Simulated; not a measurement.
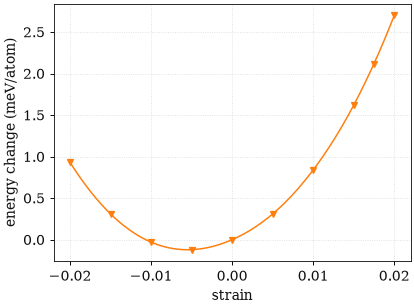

Plotted: energy change against strain.

How it was computed, with an electronic-structure code: homogeneous strain of a crystal along one Voigt pattern with engineering shear, fractional coordinates fixed, by plane-wave density functional theory with PAW datasets, free energies less that of the undisturbed cell, pressure positive in compression; scalar-relativistic. Level: PBE, no spin polarisation.

For which of these solids was it computed?
A. PtSe₂, P-3m1 (No. 164), 20.3 Å³/atom, strain pattern [0, 0, 0, 0, 1, 0]
B. Rh, Fm-3m (No. 225), 13.8 Å³/atom, strain pattern [1, 0, 0, 0, 0, 0]
C. Al, Fm-3m (No. 225), 16.6 Å³/atom, strain pattern [0, 1, 0, 0, 0, 0]

C, Al: energy change from −0.12 meV/atom to 2.70 meV/atom. The others give: PtSe₂, energy change from 0.00 meV/atom to 9.43 meV/atom; Rh, energy change from −3.11 meV/atom to 53.61 meV/atom.

For Al, limits of the calculation: reference crystal is not relaxed.

For PtSe₂, limits of the calculation: reference crystal is not relaxed.

For Rh, limits of the calculation: reference crystal is not relaxed.

Run times: 27 of the runs behind this (PBE single point) took 1.5 to 44 s of wall time each (median 5.1 s), on one thread of various AMD EPYC, Arm Neoverse and Intel Xeon processors. The hosts were shared with other jobs. The program was a development build.
